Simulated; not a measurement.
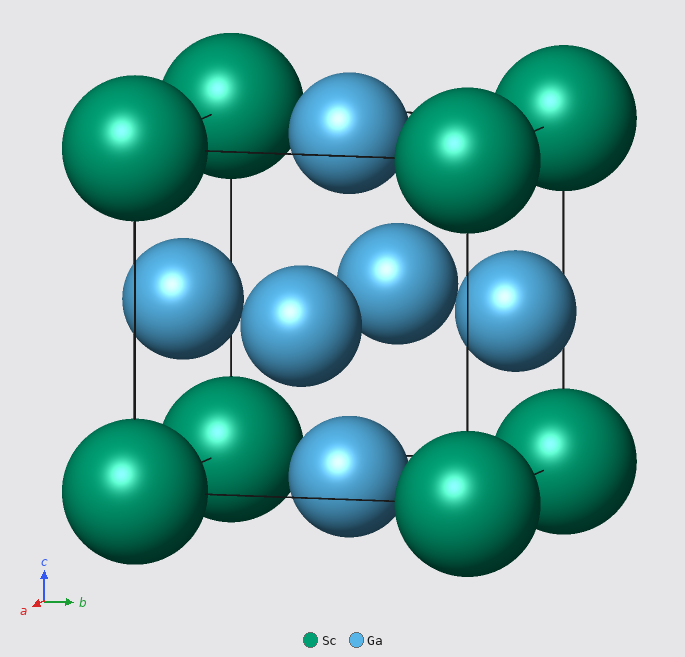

This spheres-only model is shown slightly off an axis. One simulation cell is framed, with atoms on its boundary repeated.

```yaml
crystal:
  lattice:
    - [4.07544, 0.00000, 0.00000]
    - [0.00000, 4.07544, 0.00000]
    - [0.00000, 0.00000, 4.07544]
  atoms:
    - { symbol: Sc, position: [0.00000, 0.00000, 0.00000] }
    - { symbol: Ga, position: [0.00000, 0.50000, 0.50000] }
    - { symbol: Ga, position: [0.50000, 0.00000, 0.50000] }
    - { symbol: Ga, position: [0.50000, 0.50000, 0.00000] }
```

Run with DFT r2SCAN, scalar-relativistic, plane waves, PAW and these settings: wavefunction cutoff 500 eV, 10×10×10 k-mesh, Gaussian smearing of 0.1 eV, no spin polarisation.

Question: What charge does Bader's analysis assign to each element?

Answer: Sc +1.40 e; Ga -0.47 e.

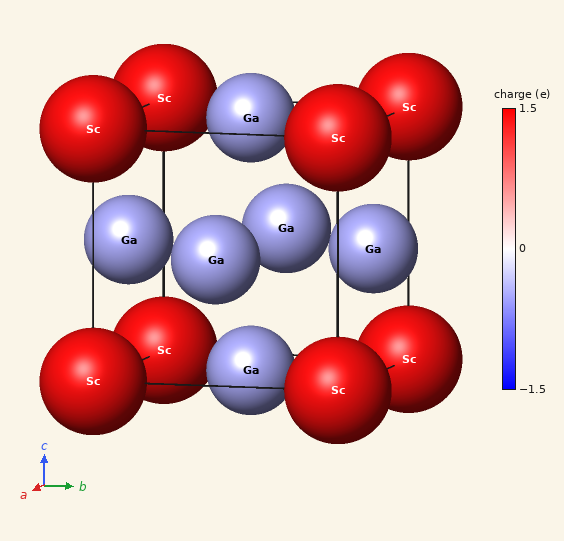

The atoms coloured by those charges.

Origin of the cell: a structure as deposited in the Crystallography Open Database. Earlier steps of the study may have refined or changed the cell and positions. It went into a calculation with the program.

Timing: a run of the r2SCAN single point behind this (4 atoms in its input) took 2.3 min of wall time on one thread of Intel Xeon at 2.5 GHz (Skylake/Cascade Lake), with a peak memory of 0.58 GiB. The host was shared with other jobs. The program was a development build.
